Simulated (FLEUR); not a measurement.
**Energy of Ge along an even scaling of the cell**

System: Ge (I4₁/amd, 2 atoms in the cell).
Method: Kohn-Sham DFT of a periodic cell, PW91, all-electron, no spin polarisation (FLEUR MaX-R8.1 (patched build s14)).

The 5 runs differ only in the geometry, by an even scaling of the cell at fixed fractional positions. The structure derives from a Materials Project entry.

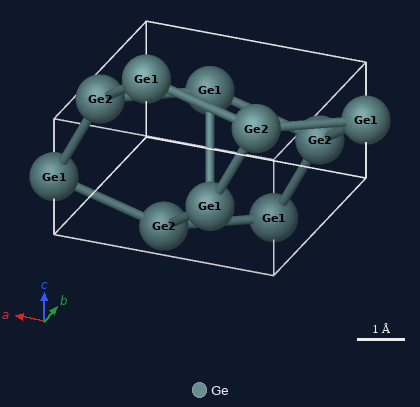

Figure 1. The structure of run 3 (ball-and-stick view of the cell 2 times as large as that of the calculation, set on its symmetry axes, seen at an oblique angle; atoms are numbered from 1 in the order of the input).

**Input of run 3**
```
<?xml version="1.0" encoding="UTF-8" standalone="no"?>
<fleurInput fleurInputVersion="0.39">
   <comment>
      Ge                                                                                                  
   </comment>
   <calculationSetup>
      <cutoffs Kmax="3.8" Gmax="11.8" GmaxXC="11.8" numbands="0"/>
      <scfLoop itmax="60" minDistance="0.00001" maxIterBroyd="15" imix="Anderson" alpha="0.05" precondParam="0.0" spinf="2.0"/>
      <coreElectrons ctail="T" frcor="F" kcrel="0" coretail_lmax="0"/>
      <xcFunctional name="pw91" relativisticCorrections="F"/>
      <magnetism jspins="1"/>
      <soc l_soc="F" theta="0.0" phi="0.0" spav="F"/>
      <expertModes spex="0" secvar="F"/>
      <geometryOptimization l_f="F" forcealpha="1.0" forcemix="BFGS" epsdisp="0.00001" epsforce="0.00001"/>
      <ldaU l_linMix="F" mixParam="0.05" spinf="1.0"/>
   </calculationSetup>
   <cell>
      <bzIntegration valenceElectrons="44.0" mode="hist" fermiSmearingEnergy="0.00183747">
         <kPointListSelection listName="default-1"/>
         <!-- k-points included here -->
         <xi:include xmlns:xi="http://www.w3.org/2001/XInclude" href="kpts.xml"> </xi:include>
      </bzIntegration>
      <!-- symmetry operations included here -->
      <xi:include xmlns:xi="http://www.w3.org/2001/XInclude" href="sym.xml"> </xi:include>
      <bulkLattice scale="1.0000000000">
         <bravaisMatrix>
            <row-1>   -4.8650804795084124     4.8650804795084124     2.6407271787013786</row-1>
            <row-2>    4.8650804795084124    -4.8650804795084124     2.6407271787013786</row-2>
            <row-3>    4.8650804795084124     4.8650804795084124    -2.6407271787013786</row-3>
         </bravaisMatrix>
      </bulkLattice>
   </cell>
   <atomSpecies>
      <species name="Germanium (Ge)" element="Ge" atomicNumber="32">
         <mtSphere radius="2.26" gridPoints="771" logIncrement="0.016"/>
         <atomicCutoffs lmax="9" lnonsphr="7"/>
         <electronConfig flipSpins="F">
            <coreConfig>(1s1/2) (2s1/2) (2p1/2) (2p3/2)</coreConfig>
            <valenceConfig>(3s1/2) (3p1/2) (3p3/2) (4s1/2) (3d3/2) (3d5/2) (4p1/2) (4p3/2)</valenceConfig>
            <stateOccupation state="(4p1/2)" spinUp="0.333333" spinDown="0.333333"/>
            <stateOccupation state="(4p3/2)" spinUp="0.666667" spinDown="0.666667"/>
         </electronConfig>
         <energyParameters s="4" p="4" d="3" f="4"/>
         <lo type="SCLO" l="0" n="3" eDeriv="0"/>
         <lo type="SCLO" l="1" n="3" eDeriv="0"/>
         <lo type="SCLO" l="1" n="3" eDeriv="1"/>
         <lo type="HELO" l="2" n="4" eDeriv="0"/>
         <lo type="HELO" l="2" n="4" eDeriv="1"/>
         <lo type="SCLO" l="3" n="4" eDeriv="2"/>
      </species>
   </atomSpecies>
   <atomGroups>
      <atomGroup species="Germanium (Ge)">
         <relPos label="                   1">-3.000/8.000 3.000/8.000 -1.000/4.000</relPos>
         <relPos label="                   2">3.000/8.000 -3.000/8.000 1.000/4.000</relPos>
         <force calculate="T" relaxXYZ="TTT"/>
      </atomGroup>
   </atomGroups>
   <output dos="F" band="F" slice="F">
      <checks vchk="F" cdinf="F"/>
      <bandDOS minEnergy="-.5*Htr" maxEnergy="0.5*Htr" sigma="0.015" storeEVData="T"/>
      <vacuumDOS vacdos="F" integ="F" star="F" nstars="0" locx1="0.0" locy1="0.0" locx2="0.0" locy2="0.0" nstm="0" tworkf="0.0"/>
      <unfoldingBand unfoldBand="F" supercellX="1" supercellY="1" supercellZ="1"/>
      <plotting iplot="0" polar="F">
         <plot TwoD="T" vec1="  1.0  0.0  0.0" vec2="  0.0  1.0  0.0" vec3="  0.0  0.0  1.0" zero="  0.0  0.0  0.0" file="plot"/>
      </plotting>
      <chargeDensitySlicing numkpt="0" minEigenval="0.0" maxEigenval="0.0" nnne="0" pallst="F"/>
      <specialOutput eonly="F"/>
      <magneticCircularDichroism mcd="F" energyLo="-10.0" energyUp="0.0"/>
   </output>
  <!-- We include the file relax.xml here to enable relaxations (see documentation) -->
  <xi:include xmlns:xi="http://www.w3.org/2001/XInclude" href="relax.xml"> <xi:fallback/> </xi:include>
</fleurInput>
```

Command:
```bash
inpgen -f crystal.txt -profile fastHighL; fleur
```

Run 2 has the same physical settings and fractional positions; its lattice vectors (Å) are:
```
  -2.539695    2.539695    1.378526
   2.539695   -2.539695    1.378526
   2.539695    2.539695   -1.378526
```

**Results, with one run withheld**

| run | volume per atom (Å³) | free energy per atom, from the lowest run given (meV) |
| --- | --- | --- |
| 1 | 17.413 | 51.54 |
| 2 | 17.783 | ? |
| 3 | 18.524 | 8.80 |
| 4 | 19.265 | 0.00 |
| 5 | 19.636 | 0.75 |

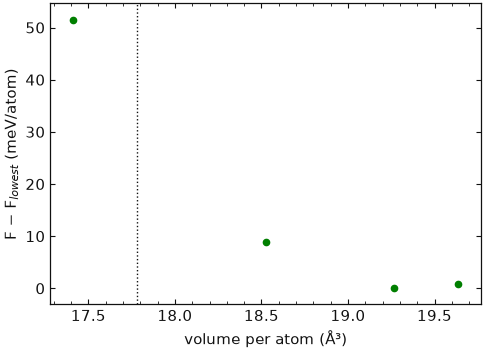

Figure 2. Free energy per atom of the runs given; the dotted line marks run 2.

What should run 2 give?

A quadratic polynomial in V^(−2/3) (the Birch–Murnaghan form), fitted to the 4 runs given, misses them by at most 0.10 meV per atom. With x = V^(−2/3) − 0.14206 Å⁻², it reads F = 5.809 + 3393.5 x + 4.9217e+05 x² (meV per atom). At run 2 it gives 32.78 meV per atom, and the run itself gives 32.65. The fit has its minimum at 19.377 Å³ per atom, where V d²F/dV² gives 69.5 GPa. Cell shape and fractional positions are held, so this is the stiffness under even scaling; the relaxed bulk modulus wasn't computed.

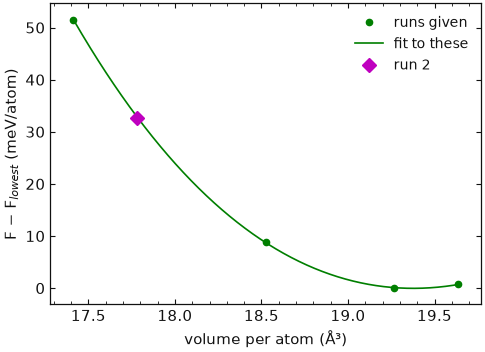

Figure 3. The fit and the withheld run.

**Output (run 2)**
```
Welcome to FLEUR        (www.flapw.de)
      MaX-Release 8.1          (www.max-centre.eu)

 ========== k-point set info ==========
 Selected k-point list: default-1
 k-point list type: mesh
 11 x 11 x 11
 Number of k points: 126

 ------------Calculation Setup---------------------------
 Number of OMP-threads    :            1
 Number of basis functions:          319
 Approximate size of matrices (H+S) per k-point:         0.002 GB
 --------------------------------------------------------

 Iteration:     1   Distance:       4.89199786 me/bohr^3

 Iteration:     2   Distance:       4.51668096 me/bohr^3

 Iteration:     3   Distance:       2.10284997 me/bohr^3

 Iteration:     4   Distance:       0.17849837 me/bohr^3

 Iteration:     5   Distance:       0.15368845 me/bohr^3

 Iteration:     6   Distance:       0.02041981 me/bohr^3

 Iteration:     7   Distance:       0.00662644 me/bohr^3

 Iteration:     8   Distance:       0.00239498 me/bohr^3

 Iteration:     9   Distance:       0.00020373 me/bohr^3

 Iteration:    10   Distance:       0.00017859 me/bohr^3

 Iteration:    11   Distance:       0.00002667 me/bohr^3

 Iteration:    12   Distance:       0.00000205 me/bohr^3

 ********************************************************************
 Run finished successfully
 Stop message:
   all done
 ********************************************************************
```

Cost: 5 timed runs behind this (PW91 equation of state; inputs of 2 atoms) took 25 to 31 s of wall time each (median 27 s), on one thread of Intel Xeon 6975P-C (Granite Rapids). The hosts were shared, so the times are rough.
